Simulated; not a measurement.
**PtTe₂: single-point calculation**

System: PtTe₂ (3 atoms in the cell).
Method: DFT LDA, scalar-relativistic, plane waves, PAW, PAW set soft_1, no spin polarisation.

The structure derives from an entry of the Crystallography Open Database. Figures and captions count atoms from 1; the log counts them from 0 in places.

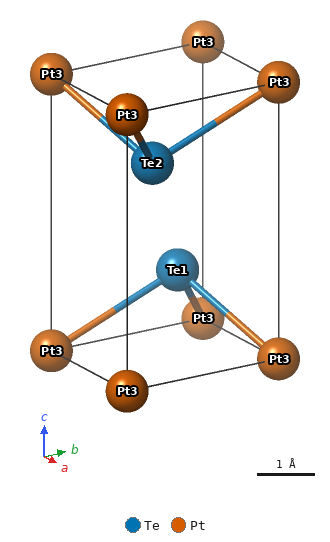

**Figure 1.** The structure (ball-and-stick view of the cell of the calculation, seen slightly off an axis; atoms are numbered from 1 in the order of the input).

## Input
```yaml
crystal:
  lattice:
    - [4.0739076706, 0.0, 0.0]
    - [-2.0369538353, 3.5281075354, 0.0]
    - [0.0, 0.0, 4.956316072]
  atoms:
    - { symbol: Te, position: [0.3333333333, 0.6666666667, 0.2633098781] }
    - { symbol: Te, position: [0.6666666667, 0.3333333333, 0.7366901219] }
    - { symbol: Pt, position: [0.0, 0.0, 0.0] }
basis:
  ecutwfc: 420
kpoints:
  mp_grid: { grid: [12, 12, 10] }
hamiltonian:
  xc: lda
  pseudopotentials: { kind: paw, paw: { folder: soft_1 } }
scf:
  occupations: { method: gaussian, width: 0.15 }
output:
  forces: true
  stress: true
  eigenvalues: true
  write_density: true
  write_potential: true
  elf: true
  volumetric_format: npy
```

Hardware: 1 thread of Arm Neoverse N1, 98 GiB of memory available, shared host.

Launched with:
```bash
dft run input.yaml --threads 1 --pin off --max-ram 2048MiB --backend cpu --events-out ev --progress --plain --runs-dir out
```

## What the program printed
```
Warning: [file] the record states the generating functional pbe (its physics header spells it `PBE`), which answers neither for hamiltonian.xc's functional nor for the lda family's — results may be inconsistent (PPs are generated against a specific XC)
Warning: [file] the record states the generating functional pbe (its physics header spells it `PBE`), which answers neither for hamiltonian.xc's functional nor for the lda family's — results may be inconsistent (PPs are generated against a specific XC)
Engine: dft, aarch64-unknown-linux-gnu
Pseudopotentials: kind: paw
Pseudopotential: Te, paw, valence charge 16, recommended cutoff 420 eV (normal), [file]
Pseudopotential: Pt, paw, valence charge 18, recommended cutoff 420 eV (normal), [file]
Functional definition: SPW92
  exchange = slater_x
  correlation = pw_c
Crystal: 3 atoms, lattice volume = 71.238 Å³
Basis set: ecut = 420 eV, 1385 PW (Γ)
Bands: 30, of which v1, the nominal top of the filled ones, is band 25 counted from 1 (24 counted from 0)
Symmetry: 12 space group operations
Space group: P-3m1 (ITA 164), of the structure as read, at distance tolerance 4.1e-5 Å
k-points: 162 of 1440
Non-local potential: Te, projectors of the file, l = 0: 2, l = 1: 2, l = 2: 2, l = 3: 1
Non-local potential: Pt, projectors of the file, l = 0: 3, l = 1: 2, l = 2: 2, l = 3: 1
PAW form: soft (Blöchl's): semilocal exchange-correlation on the pseudo side does not see the compensation charge
PAW frozen core: Te, regenerated for the run's functional, and the local potential with it (the file was generated under x = pbe(κ = 0.804, μ = 0.2195149727645171), c = pbe(β = 0.06672455060314922))
PAW frozen core: Pt, regenerated for the run's functional, and the local potential with it (the file was generated under x = pbe(κ = 0.804, μ = 0.2195149727645171), c = pbe(β = 0.06672455060314922))
PAW one-centre angular grid: Te, 590 points (default); XC on 64 Gauss nodes
PAW one-centre angular grid: Pt, 590 points (default); XC on 64 Gauss nodes
Initial density: superposition of atomic densities (chi_scale 0.1, normalization cell, long waves kept (reshape's long-wave potential 0.00 eV rms))
Initial wavefunctions: pseudopotential atomic-orbital guess
Functional: x = slater, c = lda
SCF iter   1: F=—  HF=-25903.115024 eV  |F-HF|=—  |Δ(HF+E_count)|=         —  Δρ=7.89e-2  dr2=5.86e0  ethr=3.10e-3  ⟨swp⟩=7.5  Hψ=22456  notcnv=0
preconditioner: auto → Kerker (q_TF=auto, 2.572 Å⁻¹)  [metal: Δε(μ)=0.026 eV  Ē_g=8.893 eV  σ=0.150 eV  W_gap=0.10  n_scr=22 (ndim 8)  ℏωp=20.6 eV  f_vac=0.002  D(μ)=0.53/eV (n_scr^D=0)]
SCF iter   2: F=—  HF=-25902.273761 eV  |F-HF|=—  |Δ(HF+E_count)|=   8.41e-1  Δρ=3.60e-2  dr2=1.26e0  ethr=3.10e-3  ⟨swp⟩=2.0  Hψ=7800  notcnv=0  defer=72
SCF iter   3: F=—  HF=-25902.067234 eV  |F-HF|=—  |Δ(HF+E_count)|=   2.07e-1  Δρ=5.32e-3  dr2=1.70e-2  ethr=2.53e-3  ⟨swp⟩=2.0  Hψ=6627  notcnv=0  defer=73
SCF iter   4: F=—  HF=-25902.065476 eV  |F-HF|=—  |Δ(HF+E_count)|=   1.76e-3  Δρ=6.96e-4  dr2=5.32e-4  ethr=3.40e-5  ⟨swp⟩=2.2  Hψ=8898  notcnv=0  defer=72
SCF iter   5: F=—  HF=-25902.065408 eV  |F-HF|=—  |Δ(HF+E_count)|=   6.79e-5  Δρ=2.47e-4  dr2=7.90e-5  ethr=1.06e-6  ⟨swp⟩=2.6  Hψ=7695  notcnv=0  defer=72
SCF iter   6: F=—  HF=-25902.065388 eV  |F-HF|=—  |Δ(HF+E_count)|=   1.94e-5  Δρ=7.95e-5  dr2=8.40e-6  ethr=1.58e-7  ⟨swp⟩=2.6  Hψ=8670  notcnv=0  defer=72
SCF iter   7: F=—  HF=-25902.065386 eV  |F-HF|=—  |Δ(HF+E_count)|=   2.08e-6  Δρ=2.79e-5  dr2=9.67e-7  ethr=1.68e-8  ⟨swp⟩=2.0  Hψ=8042  notcnv=0  defer=72
SCF iter   8: F=—  HF=-25902.065386 eV  |F-HF|=—  |Δ(HF+E_count)|=   2.37e-7  Δρ=9.59e-6  dr2=1.37e-7  ethr=1.93e-9  ⟨swp⟩=3.0  Hψ=8396  notcnv=0  defer=72
SCF iter   9: F=-25902.065386 eV  HF=-25902.065386 eV  |F-HF|=7.00e-9  |Δ(HF+E_count)|=   2.59e-8  Δρ=3.54e-6  dr2=1.38e-8  ethr=2.00e-10  ⟨swp⟩=13.2  Hψ=35445  notcnv=0
SCF 1 converged in 9 iterations: F = -25902.065386 eV  dr2 = 1.38e-8
  greatest PAW one-centre occupation: 1.000 electrons in one spin orbital (limit 2), on the Pt atom at site 2 (counted from 0), in its partial waves of l = 0
```

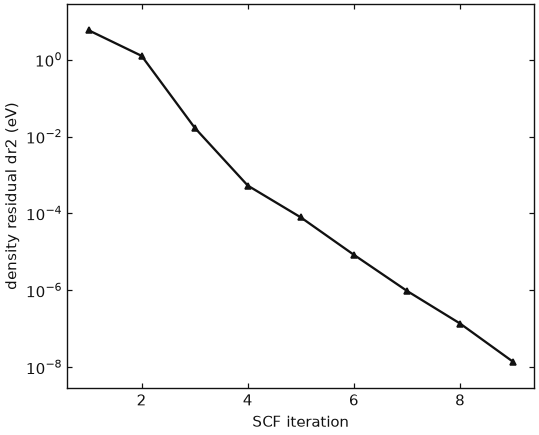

**Figure 2.** Convergence of the self-consistent field: density residual dr2 against the SCF iteration. The residual falls at every step.

```
SCF converged after 9 iterations
Free energy (F): -25902.065386 eV
Harris-Foulkes:  -25902.065386 eV  (|F-HF|=7.00e-9)
Internal energy: -25902.052667 eV  (E = F + TS)
E sigma→0 (E₀):  -25902.059026 eV
Entropy (-TS):   -0.012719 eV (-4.240 meV/atom)
Fermi energy:    13.986297 eV
--- Per-component energies (eV) ---
  E_band       = -687.402589
  E_kinetic    = 947.269170
  E_local      = -5015.261130  (includes V_loc(G=0)·N_el)
  E_nonlocal   = 352.569591
  E_hartree    = 2313.182422
  E_xc         = -477.518165
  E_vxc        = -479.474320  (∫ρ·V_xc dr)
  E_paw        = -18243.439061  (= ΣΔE_a)
  E_vpaw       = -1118.878705  (= ΣTr[D̂ρ^β])
  E_aug_tail   = 0.001194  (compensation charges beyond the density's cutoff)
  E_ewald      = -5780.677880
  E_core_change = 1.821192  (= ΣΔE_core)
  E_smearing   = -0.012719  (= −TS)
  E_closure    = 0.000000  (closes the sum)
  Σ components = -25902.065386   (vs F -25902.065386, Δ=0.00e0)
--- Forces (eV/Å), atoms counted from 1 ---
  atom   1  Te     0.00000000     0.00000000     0.02720303
  atom   2  Te     0.00000000     0.00000000    -0.02720303
  atom   3  Pt     0.00000000     0.00000000     0.00000000
  max |Σ_I F_I| component: 5.26e-31 eV/Å
--- Stress (GPa, compression-positive) ---
       -1.765698       0.000000       0.000000
        0.000000      -1.765698      -0.000000
        0.000000       0.000000       0.954503
  P = ⅓ Tr σ = -0.8590 GPa (-8.590 kbar)
--- Band table (eV; the first three rows and the last of 162) ---
  k-point 0: bands = ["-85.3133", "-39.4143", "-39.4143", "-39.2754", "-23.4862", "-23.4862", "-23.4693", "-23.4617", "-23.4617", "-23.4613", "-23.4613", "-23.4601", "-23.4514", "-23.4514", "-0.3188", "3.5235", "7.2374", "8.1252", "8.1252", "10.2448", "10.2448", "11.4263", "13.3975", "13.3975", "14.7456", "14.7456", "15.6600", "16.3493", "17.9985", "19.9207"]
  k-point 1: bands = ["-85.3133", "-39.4143", "-39.4143", "-39.2754", "-23.4858", "-23.4858", "-23.4692", "-23.4634", "-23.4634", "-23.4602", "-23.4601", "-23.4601", "-23.4515", "-23.4515", "-0.2648", "3.3147", "7.4811", "8.1376", "8.1376", "10.2383", "10.2383", "11.4391", "13.2782", "13.2782", "14.9035", "14.9035", "15.3304", "16.4516", "18.2383", "19.8399"]
  k-point 2: bands = ["-85.3133", "-39.4143", "-39.4143", "-39.2754", "-23.4846", "-23.4846", "-23.4688", "-23.4654", "-23.4654", "-23.4605", "-23.4590", "-23.4590", "-23.4516", "-23.4516", "-0.1042", "2.8183", "8.0724", "8.1708", "8.1708", "10.2222", "10.2222", "11.4779", "13.0289", "13.0289", "14.5975", "15.2688", "15.2688", "16.7793", "18.6974", "19.6174"]
  k-point 161: bands = ["-85.3132", "-39.4163", "-39.4163", "-39.2752", "-23.4772", "-23.4750", "-23.4750", "-23.4636", "-23.4605", "-23.4605", "-23.4601", "-23.4580", "-23.4565", "-23.4565", "2.1091", "2.1091", "7.7261", "7.7261", "8.0239", "9.6672", "9.9799", "9.9799", "10.5621", "11.2828", "11.2828", "16.8065", "16.8065", "19.7933", "20.6823", "21.2044"]
```

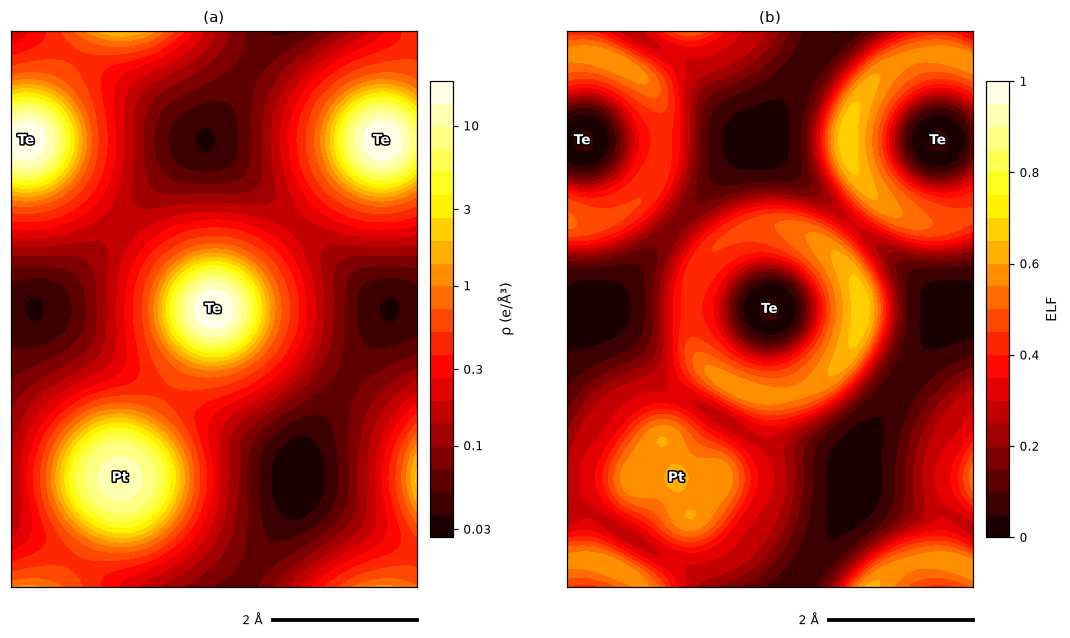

**Figure 3.** (a) valence charge density (pseudo); (b) electron localisation function on the (110) plane of the conventional cell. Te–Pt (2.69 Å): ρ is about 0.48 e/Å³ halfway; the ELF is about 0.50 at the midpoint. Away from the nuclei the density in this plane falls to 0.03 e/Å³ at its lowest. The strong features right at Pt lie inside the PAW spheres (semicore, d or f shells) and say nothing about bonding. In a PAW calculation such maps are meaningful between the atoms, not at the nuclei.

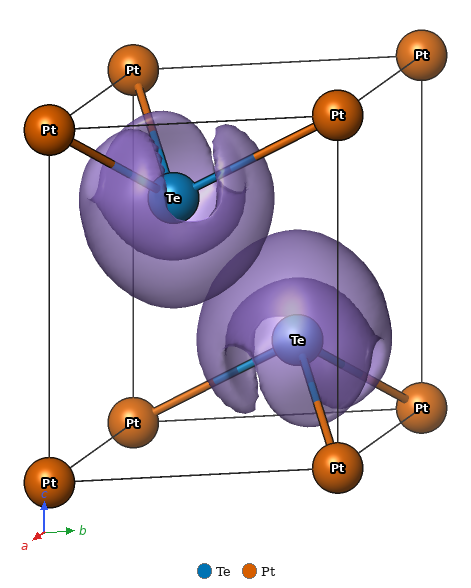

**Figure 4.** Isosurface of the electron localisation function at 0.5 (purple), seen slightly off an axis. Only the valence region is drawn (cores and ρ < 0.01 e/Å³ removed). Sticks mark near contacts. The outline is the cell set on symmetry axes. Profiles from the grid: Te–Pt (2.69 Å): the ELF is about 0.50 at the midpoint.

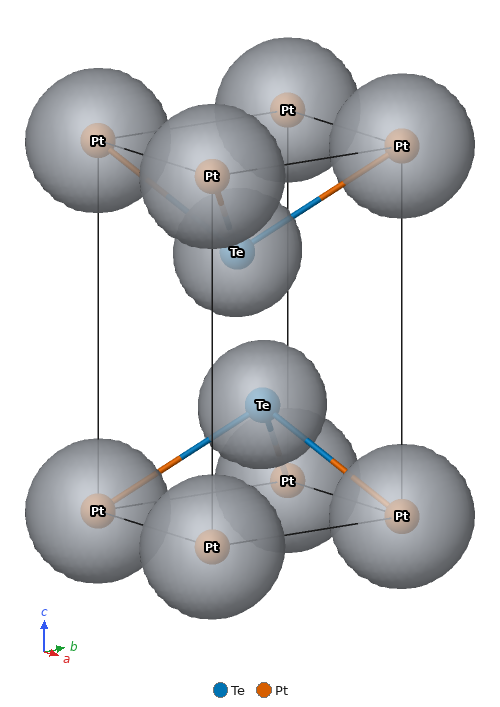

**Figure 5.** Isosurface of the valence electron density at 1 e/Å³ (grey), seen slightly off an axis. Sticks mark near contacts. The outline is the cell set on symmetry axes. At this value the density breaks into separate islands; it holds about 70 % of the electrons treated as valence (semicore included). It is pinched off along the Te–Pt (2.69 Å) contacts. On the grid the lowest density along these lines, outside the cores, is 0.48 e/Å³ (Te–Pt, 2.69 Å).

## Results in brief

| quantity | value |
| --- | --- |
| outcome | converged |
| space group (tolerance 0.01 Å) | P-3m1 (164) |
| electrons treated | 50 |
| free energy | −25902.0654 eV |
| Fermi energy | 13.986 eV |
| gap on the k-point mesh | none (metallic) |
| pressure | −0.86 GPa |
| largest force (length of the vector) | 0.027 eV/Å |
| wall time | 46 s |
| peak memory | 0.48 GiB |

Warnings of the run: the PAW datasets were made with another functional. Spin–orbit coupling is left out, which matters for Pt.
